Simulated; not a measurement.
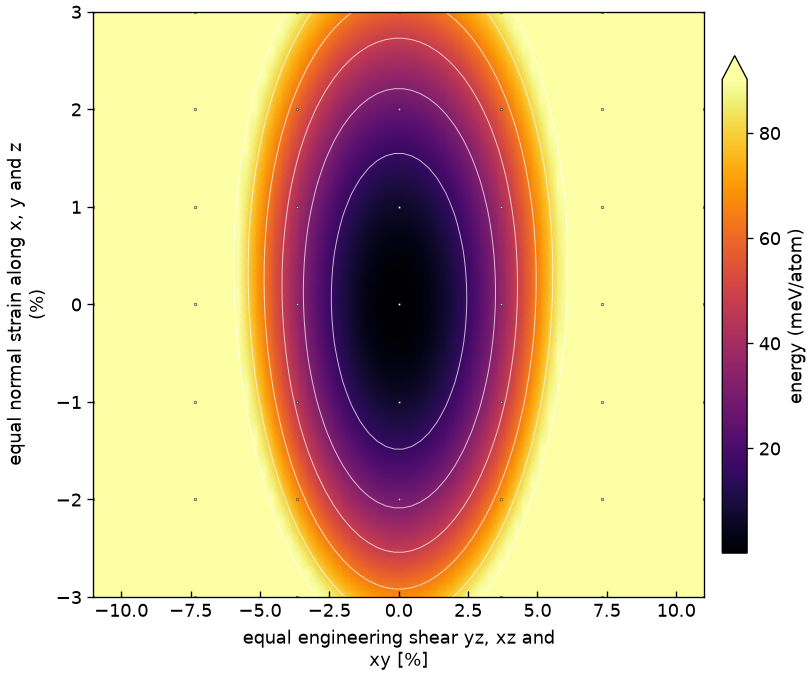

C (P6_3/mmc, No. 194; 12 atoms in the cell). 
- The energy is mapped over two homogeneous strains (x along [1 0 0], y along [1 2 0], z along [0 0 1] of the conventional cell).
- Coordinates scanned: (1) equal engineering shear yz, xz and xy; (2) equal normal strain along x, y and z.
- Nothing is relaxed (fractional coordinates fixed).
- The grid has 7 × 7 points.
- Points are written as (first, second).
- Energies are in meV/atom, from the lowest grid point.
- Method: DFT PBE, scalar-relativistic, plane waves, PAW. Settings: cutoff 520 eV, k-mesh 12×12×2 in the order of the run's cell vectors, gaussian smearing 0.05 eV, no spin polarisation.

In the figure: a smooth colour map with a few white contour lines, dots at the grid points, one colour for all values above the top of the scale. Between grid points the surface is interpolated.

Question: Where is the minimum, and how stiff is the crystal against these two strains (in GPa)?

Answer: The interpolated minimum is at 0.0 % and 0.0 %. Divided by the cell volume of 68.4 Å³, the second derivatives of the energy there are about 1500 GPa along the first strain and 3900 GPa along the second, with a cross term of about 0 GPa (clamped ions). Round the minimum the two coordinates are nearly uncoupled.

PAW datasets: the set soft_1.

Timing: the run behind this (12 atoms in its input) needed 20 min (wall time) on 2 threads of Arm Neoverse N1. Command: `dft run input.yaml --threads 2 --pin off --max-ram 4096MiB --backend cpu --events-out ev --progress --plain --runs-dir out`. The host was shared, and the program was a development build.
